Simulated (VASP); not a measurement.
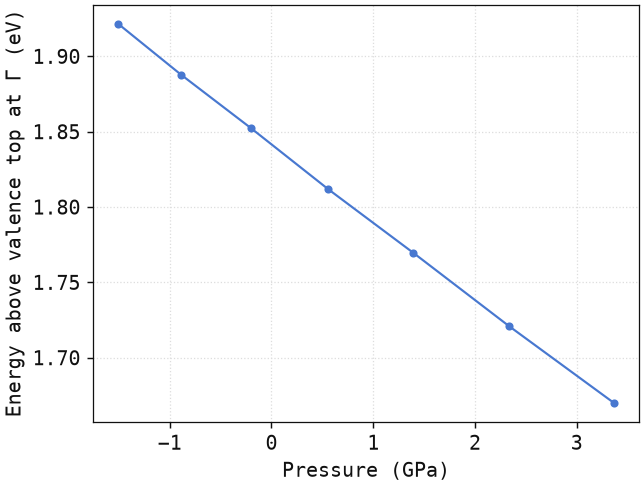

Lowest conduction level at Γ, counted from the valence-band top at Γ.

System: Ca3AsCl3, space group Pm-3m, 7 atoms in the cell. The cell is scaled at fixed shape and fractional positions. Level of theory: PBE, VASP PAW PBE potentials, release 64 (As, Ca_sv, Cl), no spin polarisation, no spin-orbit coupling, 5×5×5 k mesh, 520 eV cutoff, Fermi-Dirac smearing of 0.05 eV; code VASP.

### How does this level move from −1.5 GPa to 3.4 GPa?

Γ falls by 0.25 eV.

### What is the pressure coefficient?

A straight line through the points has a slope of −52 at Γ (meV per GPa).

The values:
| pressure | Γ (eV) | volume (Å³/atom) |
| --- | --- | --- |
| −1.5 GPa | 1.92 | 28.88 |
| −0.9 GPa | 1.89 | 28.34 |
| −0.2 GPa | 1.85 | 27.79 |
| 0.6 GPa | 1.81 | 27.25 |
| 1.4 GPa | 1.77 | 26.70 |
| 2.3 GPa | 1.72 | 26.16 |
| 3.4 GPa | 1.67 | 25.61 |

Spin-orbit coupling is left out, which matters for As. LDA, GGA and most meta-GGA functionals understate gaps. The cell comes from a database of computed structures, and whether it is the stable form of this composition wasn't checked. A mesh with an odd division misses points of the zone boundary, where a smaller gap can lie.

Wall-clock times with 7 atoms in the input: PBE equation of state (6 runs), 32 to 41 s each; PBE single point, 40 s. They ran on one MPI rank of Intel Xeon 6975P-C (Granite Rapids). Launch command: `mpirun -np 1 vasp_std > vasp.out`. Each time covers all that its run computed. The hosts were shared, so the times are rough.
